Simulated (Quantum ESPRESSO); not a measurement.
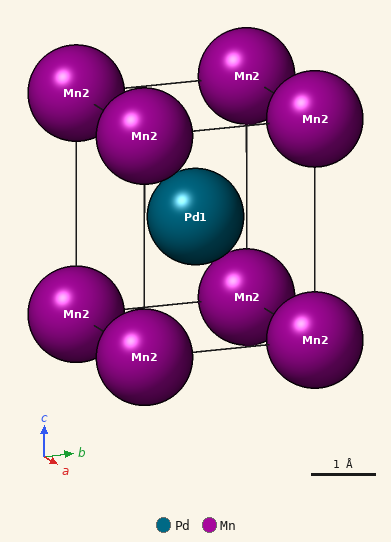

**Figure 1.** The input geometry (spheres-only view of the cell of the calculation, seen slightly off an axis; atoms are numbered from 1 in the order of the input).

# Run report: MnPd, relaxation of cell and atoms (part 1 of 2)

The run: relaxation of cell and atoms of MnPd (P4/mmm, 2 atoms in the cell). Method and program: Kohn-Sham DFT of a periodic cell, rev-vdW-DF2, unnamed-code NC SR PBE, spin-polarised (Quantum ESPRESSO 7.5).

The structure derives from an entry of the Crystallography Open Database.

**The input**
```
&CONTROL
  calculation = 'vc-relax'
  prefix = 'pwscf'
  outdir = './tmp'
  pseudo_dir = './pseudo'
  tprnfor = .true.
  tstress = .true.
  disk_io = 'low'
  nstep = 40
  forc_conv_thr = 0.0004
  etot_conv_thr = 1d-05
/
&SYSTEM
  ibrav = 0
  A = 2.877
  nat = 2
  ntyp = 2
  ecutwfc = 96
  nbnd = 27
  input_dft = 'vdw-df2-b86r'
  occupations = 'smearing'
  smearing = 'fd'
  degauss = 0.00367493
  nspin = 2
  starting_magnetization(1) = 0
  starting_magnetization(2) = 0.2667
/
&ELECTRONS
  conv_thr = 4d-10
  electron_maxstep = 120
  mixing_beta = 0.3
/
&IONS
  ion_dynamics = 'bfgs'
/
&CELL
  cell_dynamics = 'bfgs'
  press = 0
  press_conv_thr = 0.3
/
ATOMIC_SPECIES
Pd   106.4200 Pd.upf
Mn    54.9380 Mn.upf
CELL_PARAMETERS alat
   1.0000000000    0.0000000000    0.0000000000
   0.0000000000    1.0000000000    0.0000000000
   0.0000000000    0.0000000000    1.2460896767
ATOMIC_POSITIONS alat
Pd     0.5000000000    0.5000000000    0.6230448384
Mn     0.0000000000    0.0000000000    0.0000000000
K_POINTS automatic
5 5 4 0 0 0
```

Run as:
```bash
OMP_NUM_THREADS=1 pw.x -in pw.in > pw.out
```

**Log**
```
This program is part of the open-source Quantum ESPRESSO suite
     for quantum simulation of materials; please cite
         "P. Giannozzi et al., J. Phys.:Condens. Matter 21 395502 (2009);
         "P. Giannozzi et al., J. Phys.:Condens. Matter 29 465901 (2017);
         "P. Giannozzi et al., J. Chem. Phys. 152 154105 (2020);
          URL
     in publications or presentations arising from this work. More details at

     IMPORTANT: XC functional enforced from input :
     Exchange-correlation= VDW-DF2-B86R
                           (   1   4  26   0   2   0   0)
     Any further DFT definition will be discarded
     Please, verify this is what you really want

     Message from routine setup:
     using ibrav=0 with symmetry is DISCOURAGED, use correct ibrav instead

     G-vector sticks info
     --------------------
     sticks:   dense  smooth     PW     G-vecs:    dense   smooth      PW
     Sum         885     885    261                25367    25367    4019

     Using Slab Decomposition

     bravais-lattice index     =            0
     lattice parameter (alat)  =       5.4367  a.u.
     unit-cell volume          =     200.2468 (a.u.)^3
     number of atoms/cell      =            2
     number of atomic types    =            2
     number of electrons       =        33.00
     number of Kohn-Sham states=           27
     kinetic-energy cutoff     =      96.0000  Ry
     charge density cutoff     =     384.0000  Ry
     scf convergence threshold =      4.0E-10
     mixing beta               =       0.3000
     number of iterations used =            8  plain     mixing
     energy convergence thresh.=      1.0E-05
     force convergence thresh. =      4.0E-04
     press convergence thresh. =      3.0E-01
     Exchange-correlation= VDW-DF2-B86R
                           (   1   4  26   0   2   0   0)
     nstep                     =           40

     celldm(1)=   5.436742  celldm(2)=   0.000000  celldm(3)=   0.000000
     celldm(4)=   0.000000  celldm(5)=   0.000000  celldm(6)=   0.000000

     crystal axes: (cart. coord. in units of alat)
               a(1) = (   1.000000   0.000000   0.000000 )
               a(2) = (   0.000000   1.000000   0.000000 )
               a(3) = (   0.000000   0.000000   1.246090 )

     reciprocal axes: (cart. coord. in units 2 pi/alat)
               b(1) = (  1.000000  0.000000  0.000000 )
               b(2) = (  0.000000  1.000000  0.000000 )
               b(3) = (  0.000000  0.000000  0.802510 )

     PseudoPot. # 1 for Pd read from file:
     Pd.upf
     Pseudo is Norm-conserving + core correction, Zval = 18.0
    unnamed make-channels, of a published file: Generated using ONCVPSP code by D. R.
     Using radial grid of 1252 points,  7 beta functions with:
                l(1) =   0
                l(2) =   0
                l(3) =   1
                l(4) =   1
                l(5) =   2
                l(6) =   2
                l(7) =   3

     PseudoPot. # 2 for Mn read from file:
     Mn.upf
     Pseudo is Norm-conserving + core correction, Zval = 15.0
    unnamed make-channels, of a published file: Generated using ONCVPSP code by D. R.
     Using radial grid of 1464 points,  6 beta functions with:
                l(1) =   0
                l(2) =   0
                l(3) =   1
                l(4) =   1
                l(5) =   2
                l(6) =   2

     atomic species   valence    mass     pseudopotential
     Pd               18.00   106.42000     Pd( 1.00)
     Mn               15.00    54.93800     Mn( 1.00)

     Starting magnetic structure
     atomic species   magnetization
     Pd              0.000
     Mn              0.267

     16 Sym. Ops., with inversion, found

   Cartesian axes

     site n.     atom                  positions (alat units)
         1        Pd     tau(   1) = (   0.5000000   0.5000000   0.6230448  )
         2        Mn     tau(   2) = (   0.0000000   0.0000000   0.0000000  )

     number of k points=    18  Fermi-Dirac smearing, width (Ry)=  0.0037
                       cart. coord. in units 2pi/alat
        k(    1) = (   0.0000000   0.0000000   0.0000000), wk =   0.0100000
        k(    2) = (   0.0000000   0.0000000   0.2006276), wk =   0.0200000
        k(    3) = (   0.0000000   0.0000000  -0.4012552), wk =   0.0100000
        k(    4) = (   0.0000000   0.2000000   0.0000000), wk =   0.0400000
        k(    5) = (   0.0000000   0.2000000   0.2006276), wk =   0.0800000
        k(    6) = (   0.0000000   0.2000000  -0.4012552), wk =   0.0400000
        k(    7) = (   0.0000000   0.4000000   0.0000000), wk =   0.0400000
        k(    8) = (   0.0000000   0.4000000   0.2006276), wk =   0.0800000
        k(    9) = (   0.0000000   0.4000000  -0.4012552), wk =   0.0400000
        k(   10) = (   0.2000000   0.2000000   0.0000000), wk =   0.0400000
        k(   11) = (   0.2000000   0.2000000   0.2006276), wk =   0.0800000
        k(   12) = (   0.2000000   0.2000000  -0.4012552), wk =   0.0400000
        k(   13) = (   0.2000000   0.4000000   0.0000000), wk =   0.0800000
        k(   14) = (   0.2000000   0.4000000   0.2006276), wk =   0.1600000
        k(   15) = (   0.2000000   0.4000000  -0.4012552), wk =   0.0800000
        k(   16) = (   0.4000000   0.4000000   0.0000000), wk =   0.0400000
        k(   17) = (   0.4000000   0.4000000   0.2006276), wk =   0.0800000
        k(   18) = (   0.4000000   0.4000000  -0.4012552), wk =   0.0400000

     Dense  grid:    25367 G-vectors     FFT dimensions: (  36,  36,  45)

     Generating pointlists ...
     new r_m :   0.3888 (alat units)  2.1136 (a.u.) for type    1
     new r_m :   0.3888 (alat units)  2.1136 (a.u.) for type    2

     Initial potential from superposition of free atoms

     starting charge      32.9993, renormalised to      33.0000

     %%%%%%%%%%%%%%%%%%%%%%%%%%%%%%%%%%%%%%%%%%%%%%%%%%%%%%%%%%%%%%%%%%%%%%%%
     %                                                                      %
     % You are using vdW-DF, which was implemented by the Thonhauser group. %
     % Please cite the following two papers that made this development      %
     % possible and the two reviews that describe the various versions:     %
     %                                                                      %
     %   T. Thonhauser et al., PRL 115, 136402 (2015).                      %
     %   T. Thonhauser et al., PRB 76, 125112 (2007).                       %
     %   K. Berland et al., Rep. Prog. Phys. 78, 066501 (2015).             %
     %   D.C. Langreth et al., J. Phys.: Condens. Matter 21, 084203 (2009). %
     %                                                                      %
     % If you are calculating stress with vdW-DF, please also cite:         %
     %                                                                      %
     %   R. Sabatini et al., J. Phys.: Condens. Matter 24, 424209 (2012).   %
     %   C.M. Frostenson et al., Electr. Struct. 4, 014001 (2022).          %
     %                                                                      %
     %%%%%%%%%%%%%%%%%%%%%%%%%%%%%%%%%%%%%%%%%%%%%%%%%%%%%%%%%%%%%%%%%%%%%%%%

     %%%%%%%%%%%%%%%%%%%%%%%%%%%%%%%%%%%%%%%%%%%%%%%%%%%%%%%%%%%%%%%%%%%%%%%%
     %                                                                      %
     %  vdW-DF NEWS:                                                        %
     %                                                                      %
     %  * vdW-DF3 is now available. DOI: 10.1021/acs.jctc.0c00471           %
     %    use with input_dft = 'vdW-DF3-opt1' or 'vdW-DF3-opt2'             %
     %                                                                      %
     %  * Unscreened and range-separated hybrid vdW-DF-cx functionals       %
     %    DOI: 10.1063/1.4986522 and 10.1088/1361-648X/ac2ad2               %
     %    use with input_dft = 'vdW-DF-cx0'    and 'vdW-DF-ahcx'            %
     %  * Unscreened and range-separated hybrid vdW-DF2-b86r functionals    %
     %    DOI: 10.1063/1.4986522 and DOI: 10.1103/PhysRevX.12.041003        %
     %    use with input_dft = 'vdW-DF2-br0' and 'vdW-DF2-ahbr'             %
     %                                                                      %
     %%%%%%%%%%%%%%%%%%%%%%%%%%%%%%%%%%%%%%%%%%%%%%%%%%%%%%%%%%%%%%%%%%%%%%%%

     Starting wfcs are   19 randomized atomic wfcs +    8 random wfcs

     Self-consistent Calculation

     iteration #  1     ecut=    96.00 Ry     beta= 0.30
     Davidson diagonalization with overlap
     ethr =  1.00E-02,  avg # of iterations =  4.9

     total energy              =    -492.14324316 Ry
     estimated scf accuracy    <       8.57794727 Ry

     total magnetization       =     1.56 Bohr mag/cell
     absolute magnetization    =     1.65 Bohr mag/cell

     iteration #  2     ecut=    96.00 Ry     beta= 0.30
     Davidson diagonalization with overlap
     ethr =  1.00E-02,  avg # of iterations =  2.1

     total energy              =    -495.13413394 Ry
     estimated scf accuracy    <      13.65253846 Ry

     total magnetization       =     0.97 Bohr mag/cell
     absolute magnetization    =     1.01 Bohr mag/cell

     iteration #  3     ecut=    96.00 Ry     beta= 0.30
     Davidson diagonalization with overlap
     ethr =  1.00E-02,  avg # of iterations =  1.9

     total energy              =    -495.45544320 Ry
     estimated scf accuracy    <       1.80336351 Ry

     total magnetization       =     3.05 Bohr mag/cell
     absolute magnetization    =     3.06 Bohr mag/cell

     iteration #  4     ecut=    96.00 Ry     beta= 0.30
     Davidson diagonalization with overlap
     ethr =  5.46E-03,  avg # of iterations =  1.2

     total energy              =    -495.65676419 Ry
     estimated scf accuracy    <       0.02274719 Ry

     total magnetization       =     4.08 Bohr mag/cell
     absolute magnetization    =     4.09 Bohr mag/cell

     iteration #  5     ecut=    96.00 Ry     beta= 0.30
     Davidson diagonalization with overlap
     ethr =  6.89E-05,  avg # of iterations =  3.2

     total energy              =    -495.66555660 Ry
     estimated scf accuracy    <       0.03520665 Ry

     total magnetization       =     4.19 Bohr mag/cell
     absolute magnetization    =     4.20 Bohr mag/cell

     iteration #  6     ecut=    96.00 Ry     beta= 0.30
     Davidson diagonalization with overlap
     ethr =  6.89E-05,  avg # of iterations =  1.4

     total energy              =    -495.67279774 Ry
     estimated scf accuracy    <       0.00382856 Ry

     total magnetization       =     4.33 Bohr mag/cell
     absolute magnetization    =     4.35 Bohr mag/cell

     iteration #  7     ecut=    96.00 Ry     beta= 0.30
     Davidson diagonalization with overlap
     ethr =  1.16E-05,  avg # of iterations =  2.4

     total energy              =    -495.67054119 Ry
     estimated scf accuracy    <       0.02459289 Ry

     total magnetization       =     4.38 Bohr mag/cell
     absolute magnetization    =     4.43 Bohr mag/cell

     iteration #  8     ecut=    96.00 Ry     beta= 0.30
     Davidson diagonalization with overlap
     ethr =  1.16E-05,  avg # of iterations =  2.1

     total energy              =    -495.67406548 Ry
     estimated scf accuracy    <       0.00091971 Ry

     total magnetization       =     4.43 Bohr mag/cell
     absolute magnetization    =     4.47 Bohr mag/cell

     iteration #  9     ecut=    96.00 Ry     beta= 0.30
     Davidson diagonalization with overlap
     ethr =  2.79E-06,  avg # of iterations =  1.5

     total energy              =    -495.67390901 Ry
     estimated scf accuracy    <       0.00079025 Ry

     total magnetization       =     4.44 Bohr mag/cell
     absolute magnetization    =     4.48 Bohr mag/cell

     iteration # 10     ecut=    96.00 Ry     beta= 0.30
     Davidson diagonalization with overlap
     ethr =  2.39E-06,  avg # of iterations =  1.1

     total energy              =    -495.67401743 Ry
     estimated scf accuracy    <       0.00001259 Ry

     total magnetization       =     4.43 Bohr mag/cell
     absolute magnetization    =     4.48 Bohr mag/cell

[... 68 further cycles ...]
     iteration #  8     ecut=    96.00 Ry     beta= 0.30
     Davidson diagonalization with overlap
     ethr =  4.82E-07,  avg # of iterations =  2.1

     total energy              =    -495.67835713 Ry
     estimated scf accuracy    <       0.00027108 Ry

     total magnetization       =     4.47 Bohr mag/cell
     absolute magnetization    =     4.52 Bohr mag/cell

     iteration #  9     ecut=    96.00 Ry     beta= 0.30
     Davidson diagonalization with overlap
     ethr =  4.82E-07,  avg # of iterations =  1.3

     total energy              =    -495.67838293 Ry
     estimated scf accuracy    <       0.00001141 Ry

     total magnetization       =     4.47 Bohr mag/cell
     absolute magnetization    =     4.52 Bohr mag/cell

     iteration # 10     ecut=    96.00 Ry     beta= 0.30
     Davidson diagonalization with overlap
     ethr =  3.46E-08,  avg # of iterations =  1.7

     total energy              =    -495.67838510 Ry
     estimated scf accuracy    <       0.00000154 Ry

     total magnetization       =     4.47 Bohr mag/cell
     absolute magnetization    =     4.52 Bohr mag/cell

     iteration # 11     ecut=    96.00 Ry     beta= 0.30
     Davidson diagonalization with overlap
     ethr =  4.66E-09,  avg # of iterations =  1.3

     total energy              =    -495.67838538 Ry
     estimated scf accuracy    <       0.00000013 Ry

     total magnetization       =     4.47 Bohr mag/cell
     absolute magnetization    =     4.52 Bohr mag/cell

     iteration # 12     ecut=    96.00 Ry     beta= 0.30
     Davidson diagonalization with overlap
     ethr =  3.84E-10,  avg # of iterations =  1.5

     total energy              =    -495.67838541 Ry
     estimated scf accuracy    <       0.00000004 Ry

     total magnetization       =     4.47 Bohr mag/cell
     absolute magnetization    =     4.52 Bohr mag/cell

     iteration # 13     ecut=    96.00 Ry     beta= 0.30
     Davidson diagonalization with overlap
     ethr =  1.22E-10,  avg # of iterations =  1.6

     total energy              =    -495.67838542 Ry
     estimated scf accuracy    <          4.6E-09 Ry

     total magnetization       =     4.47 Bohr mag/cell
     absolute magnetization    =     4.52 Bohr mag/cell

     iteration # 14     ecut=    96.00 Ry     beta= 0.30
     Davidson diagonalization with overlap
     ethr =  1.40E-11,  avg # of iterations =  2.0

     total energy              =    -495.67838542 Ry
     estimated scf accuracy    <          2.6E-10 Ry

     total magnetization       =     4.47 Bohr mag/cell
     absolute magnetization    =     4.52 Bohr mag/cell

     iteration # 15     ecut=    96.00 Ry     beta= 0.30
     Davidson diagonalization with overlap
     ethr =  7.86E-13,  avg # of iterations =  1.5

     total energy              =    -495.67838542 Ry
     estimated scf accuracy    <          2.1E-11 Ry

     total magnetization       =     4.47 Bohr mag/cell
     absolute magnetization    =     4.52 Bohr mag/cell

     iteration # 16     ecut=    96.00 Ry     beta= 0.30
     Davidson diagonalization with overlap
     ethr =  1.00E-13,  avg # of iterations =  2.0

     total energy              =    -495.67838542 Ry
     estimated scf accuracy    <          4.2E-12 Ry

     total magnetization       =     4.47 Bohr mag/cell
     absolute magnetization    =     4.52 Bohr mag/cell

     iteration # 17     ecut=    96.00 Ry     beta= 0.30
     Davidson diagonalization with overlap
     ethr =  1.00E-13,  avg # of iterations =  1.0

     Magnetic moment per site  (integrated on atomic sphere of radius R)
     atom   1 (R=0.384)  charge= 16.3177  magn=  0.4165
     atom   2 (R=0.384)  charge= 13.5103  magn=  3.8990

     End of self-consistent calculation
```

The rev-vdW-DF2 cell relaxation behind this (2 atoms in its input) needed 11 min of wall time on one thread of Intel Xeon Platinum 8259CL (Skylake/Cascade Lake). The host was shared with other jobs.
